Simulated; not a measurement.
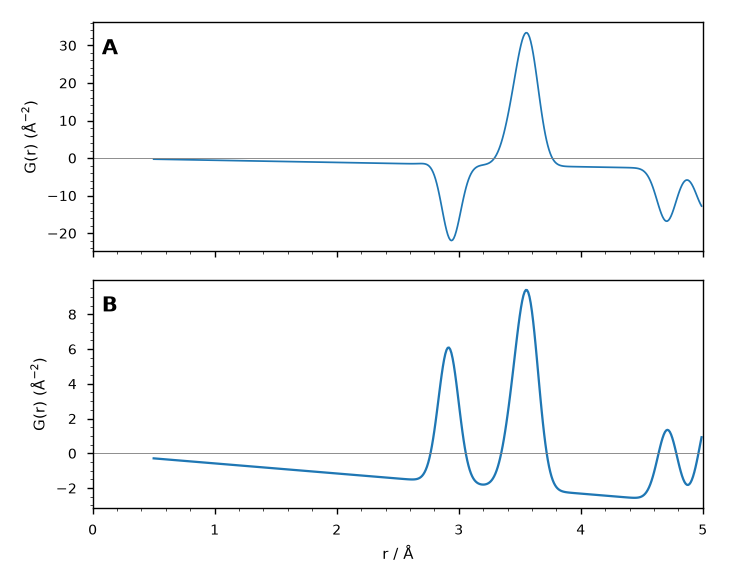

Two calculated pair distribution functions of the same structure of TiSb2, one with X-ray weights (atomic numbers) and one with neutron weights (tabulated coherent scattering lengths, natural isotope mix where the element has one), both with peak width σ = 0.08 Å. Basis of the simulation: the geometry relaxed with DFT, PAW plane waves, r2scan.

### Which curve is the neutron PDF?

Curve A is the neutron PDF and B the X-ray PDF. The weight that changes most is that of Sb–Ti (first at 2.93 Å): 0.29 for X-rays, -1.29 for neutrons. The scattering length of Ti is negative, so pairs with the other elements point downwards in the neutron curve.

### Give the weight with which each partial g(r) enters the total (Faber–Ziman weights, summing to 1).

```json
{"pair": "Sb–Sb", "X-ray": "0.68", "neutron": "2.09"}
{"pair": "Sb–Ti", "X-ray": "0.29", "neutron": "-1.29"}
{"pair": "Ti–Ti", "X-ray": "0.03", "neutron": "0.20"}
```

Scattering lengths used: Sb 5.57 fm, Ti -3.44 fm.

Cost: the run behind this (6 atoms in its input) took 1.9 min (wall time) on 2 threads of Arm Neoverse V2, with a peak memory of 0.97 GiB. The host was shared, so the time is rough. The program was a development build.
